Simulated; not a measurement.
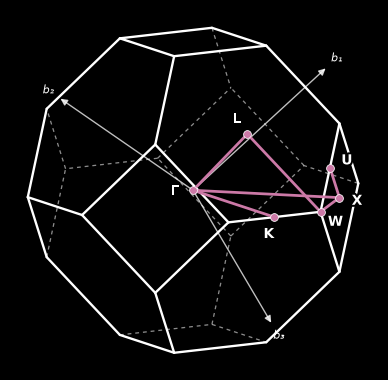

Crystal: Ga₂Au, the end point of a relaxation at a target pressure of 5 GPa with the program, DFT PBE, scalar-relativistic, plane waves, PAW. The figure shows the first Brillouin zone with its special points and a band path. Geometry calculated from the standardised cell; symmetry tolerance 0.002 Å.

Labels and path follow the convention of Hinuma et al. (2017), as computed by seekpath; the arrows show the directions of the reciprocal primitive vectors b₁, b₂, b₃.

**Name the Bravais lattice of the crystal.**

A face-centred cubic lattice (cF; extended symbol cF2). The zone is a truncated octahedron in its combinatorial type: 14 faces (6 with 4 edges, 8 with 6 edges), 36 edges, 24 vertices.

**Write the standard path through the labelled points.**

Γ–X–U | K–Γ–L–W–X

The run behind this (3 atoms in its input) took 11 s of wall time on one thread (processor not recorded). The program was a development build.
